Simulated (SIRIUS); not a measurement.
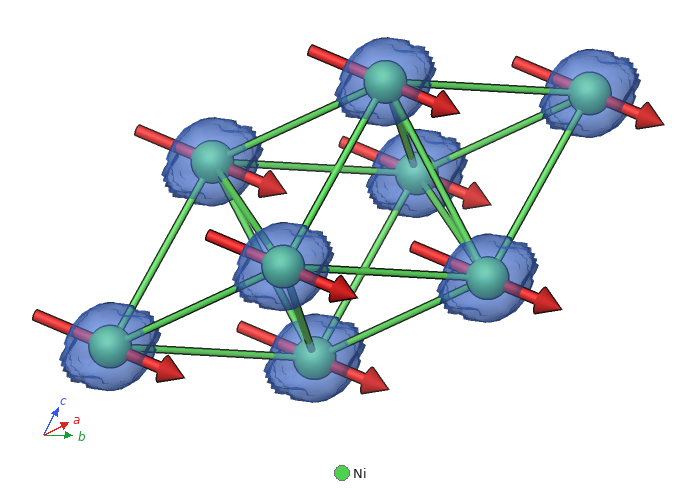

Ni. Isosurface of the size of the magnetisation density at 0.4 e/Å³ (blue), with the spin moments of the magnetic sites as arrows; seen at an oblique angle.

Space group Fm-3m; a cell that goes back to a database of computed crystals (as listed there, or changed since), not necessarily the ambient phase.

These are results of SIRIUS, Kohn-Sham DFT of a periodic cell, PBE, spin-orbit coupling, all-electron FP-LAPW, not measurements.

The calculation treats all electrons.

Describe the magnetic structure.

Answer. Spin moments: Ni 0.7 μB. There is one magnetic site in the cell, along [1 1 −1] of the cell.

Cost: the PBE band structure with spin-orbit coupling behind this took 99 s of wall time on one thread of Arm Neoverse V2. The host was shared with other jobs, which can slow a run.
